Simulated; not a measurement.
A series of calculations on Si$_{2}$W

## 1. Relaxation

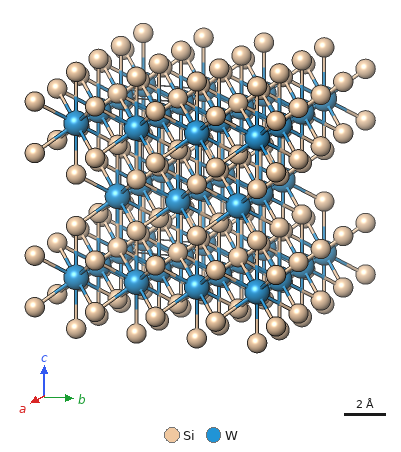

This is the input geometry for a relaxation of crystalline Si₂W (set up in I4/mmm). Style: ball-and-stick. Shown: the conventional cell (2 times the calculation's cell), repeated 3 × 3 × 1 with one cell outlined, slightly off an axis. Lengths and directions refer to the drawn axes.

Computed with an electronic-structure code, DFT PBE, scalar-relativistic, plane waves, PAW.

Input file:
```yaml
crystal:
  lattice:
    - [-1.606, 1.606, 3.94]
    - [1.606, -1.606, 3.94]
    - [1.606, 1.606, -3.94]
  atoms:
    - { symbol: Si, position: [0.333, 0.333, 0.0] }
    - { symbol: Si, position: [0.667, 0.667, 0.0] }
    - { symbol: W, position: [0.0, 0.0, 0.0] }
basis:
  ecutwfc: 420
kpoints:
  mp_grid: { grid: [18, 18, 18] }
hamiltonian:
  xc: pbe
scf:
  occupations: { method: gaussian, width: 0.1 }
output:
  forces: true
  stress: true
  eigenvalues: true
  write_density: true
  write_potential: true
  elf: true
  volumetric_format: npy
relax:
  adjacent_minimum: "off"
  f_tol: 0.005
  max_steps: 80
  cell: { stress_tol: 0.05 }
```

Launched with:
```bash
dft run input.yaml --threads 1 --pin off --max-ram 2560MiB --backend cpu --events-out ev --progress --plain --runs-dir out
```

> Where does the relaxation end?

After 4 accepted moves (5 points after the start) the energy has fallen by 2.1 meV per atom. Largest force component: 0.22 eV/Å at the start, 0.0014 eV/Å at the end. The pressure goes from 1.67 to 0.03 GPa. At 1 point the geometry stayed and the basis and grid were re-selected for the new cell (energy shift of less than 0.05 meV per atom at most each time). The largest moves relative to the cell, 0.012 Å, are those of Si1 and Si2. Si1 goes along +c. W stays in place. Cell: a = b 3.212 → 3.229 Å (+0.5 %), c 7.880 → 7.867 Å (−0.2 %). Volume +0.9 %. Near-neighbour distances that change, for instance: W3–W3 3.212 → 3.229 Å. The space group stays I4/mmm (No. 139).

## 2. Relaxation

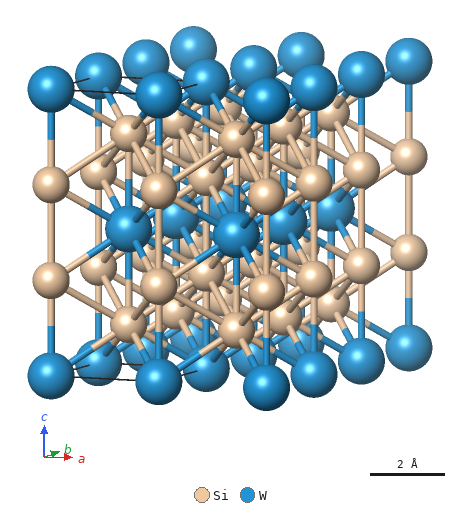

Starting structure of solid Si$_{2}$W (built on the database type). Style: ball-and-stick. Shown: the conventional cell (2 times the calculation's cell), repeated 2 × 3 × 1 with one cell outlined, slightly off an axis. Lengths and directions refer to the drawn axes.

Case: structure reported for this formula (I4/mmm, No. 139).

Computed with DFT r2SCAN, scalar-relativistic, plane waves, PAW.

Input file:
```yaml
crystal:
  lattice:
    - [-1.606, 1.606, 3.94]
    - [1.606, -1.606, 3.94]
    - [1.606, 1.606, -3.94]
  atoms:
    - { symbol: Si, position: [0.333, 0.333, 0.0] }
    - { symbol: Si, position: [0.667, 0.667, 0.0] }
    - { symbol: W, position: [0.0, 0.0, 0.0] }
basis:
  ecutwfc: 500
kpoints:
  mp_grid: { grid: [20, 20, 20] }
hamiltonian:
  xc: r2scan
scf:
  occupations: { method: gaussian, width: 0.1 }
output:
  forces: true
  stress: true
  eigenvalues: true
relax:
  adjacent_minimum: "off"
  f_tol: 0.01
  max_steps: 80
  cell: { stress_tol: 0.05 }
```

Run as
```bash
dft run input.yaml --threads 1 --pin off --max-ram 3072MiB --backend cpu --events-out ev --progress --plain --runs-dir out
```

**Predict the outcome.**

The largest moves relative to the cell, 0.015 Å, are those of Si1 and Si2. Si1 goes along +c. W stays in place. Cell: a = b unchanged at 3.212 Å, c 7.880 → 7.804 Å (−1.0 %). Volume −1.0 %. Near-neighbour distances that change, for instance: Si1–Si2 2.632 → 2.577 Å, Si1–W3 2.625 → 2.611 Å, Si1–Si2 (another image) 2.621 → 2.629 Å. The space group stays I4/mmm (No. 139). Over 4 accepted moves (5 points after the start) the energy falls by 4.1 meV per atom. Largest force component: 0.33 eV/Å at the start, 0.00025 eV/Å at the end. The pressure goes from −2.85 to −0.01 GPa. The SCF was repeated once at an unchanged geometry on a basis and grid sized afresh for the cell, which shifted the energy by less than 0.05 meV per atom at most.

Step by step:

| step | E − E(0), meV/atom | largest force component, eV/Å | pressure, GPa | volume, Å³/atom | note |
| --- | --- | --- | --- | --- | --- |
| 0 | 0.00 | 0.3287 | -2.85 | 13.550 |  |
| 1 | -3.40 | 0.0249 | 1.41 | 13.346 |  |
| 2 | -4.13 | 0.0247 | 0.06 | 13.410 |  |
| 3 | -4.14 | 0.0006 | 0.04 | 13.413 |  |
| 4 | -4.14 | 0.0003 | -0.01 | 13.416 |  |
| 5 | -4.11 | 0.0002 | -0.01 | 13.416 | same geometry, new basis |

The end point in the same view:

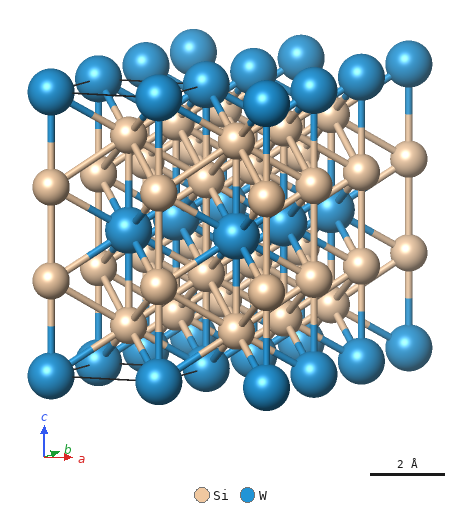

## 3. Scan

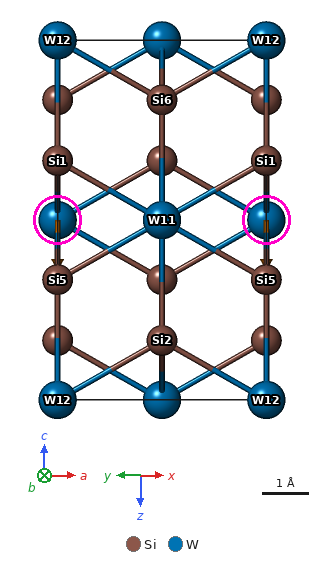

Solid Si₂W (I4/mmm): W9 (one in each cell of 12 atoms) is moved along Cartesian [0 0 1], all else fixed. The picture shows the reference cell. The orange arrows give the direction of positive displacement. The ringed atoms are those of the scanned coordinate. A ball-and-stick model of the cell of the calculation, seen along the b axis.

Level of theory: DFT PBE, scalar-relativistic, plane waves, PAW. Settings: plane-wave cutoff 420 eV; k-point mesh 10 × 10 × 6; occupations gaussian; smearing width 0.15 eV; no spin polarisation. Energies (free energies at the smearing named) are counted from the relaxed crystal.

The input:
```yaml
crystal:
  lattice:
    - [3.2289953136, -3.2289953136, 0.0]
    - [-3.2289953136, -3.2289953136, 0.0]
    - [0.0, 0.0, -7.866827819]
  atoms:
    - { symbol: Si, position: [0.0, 0.0, 0.6654255941] }
    - { symbol: Si, position: [0.5, 0.0, 0.1654255941] }
    - { symbol: Si, position: [0.5, 0.5, 0.6654255941] }
    - { symbol: Si, position: [0.0, 0.5, 0.1654255941] }
    - { symbol: Si, position: [0.0, 0.0, 0.3345744059] }
    - { symbol: Si, position: [0.5, 0.0, 0.8345744059] }
    - { symbol: Si, position: [0.5, 0.5, 0.3345744059] }
    - { symbol: Si, position: [0.0, 0.5, 0.8345744059] }
    - { symbol: W, position: [0.0, 0.5, 0.5] }
    - { symbol: W, position: [0.5, 0.5, 0.0] }
    - { symbol: W, position: [0.5, 1.0, 0.5] }
    - { symbol: W, position: [0.0, 1.0, 0.0] }
basis:
  ecutwfc: 420
kpoints:
  mp_grid: { grid: [10, 10, 6] }
hamiltonian:
  xc: pbe
scf:
  occupations: { method: gaussian, width: 0.15 }
output:
  forces: true
  stress: true
  eigenvalues: true
```

Launched with:
```bash
dft run input.yaml --threads 1 --pin off --max-ram 2560MiB --backend cpu --events-out ev --progress --plain --runs-dir out
```

Question: Predict the energy profile (the displacement: −0.10, −0.08, −0.06, −0.04, −0.02, 0.00, 0.02, 0.04, 0.06, 0.08, 0.09, 0.10 Å).

Answer:
| displacement (Å) | E − E(ref) (meV/cell) |
| --- | --- |
| −0.10 | 93.2 |
| −0.08 | 59.5 |
| −0.06 | 33.4 |
| −0.04 | 14.8 |
| −0.02 | 3.7 |
| 0.00 | 0.0 |
| 0.02 | 3.7 |
| 0.04 | 14.8 |
| 0.06 | 33.4 |
| 0.08 | 59.5 |
| 0.09 | 75.4 |
| 0.10 | 93.2 |

Points that are alike by symmetry were computed once.

Of the computed points the lowest is at the displacement 0.00 Å, 0.0 meV/cell. The end points stand at 93.2 meV/cell (−0.10 Å) and 93.2 meV/cell (0.10 Å). The curvature at zero is about 19 eV/Å². The well is symmetric. At the highest point the shortest interatomic distance is 2.53 Å, against 2.60 Å in the reference. The distortion takes the space group from I4/mmm to P4mm.

The computed profile (hollow markers are points alike by symmetry):

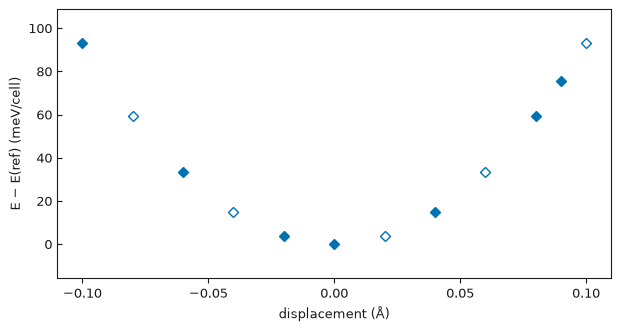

Wall times, where recorded: PBE single point (7 runs, 12 atoms), 27 to 49 s each on one thread of Intel Xeon 6975P-C (Granite Rapids); PBE cell relaxation (3 atoms), 65 s on one thread of Intel Xeon 6975P-C (Granite Rapids); r2SCAN cell relaxation (3 atoms), 4 min on one thread of Arm Neoverse V2. This isn't a like-for-like benchmark. The hosts were shared, so the times are rough. The program was a development build.
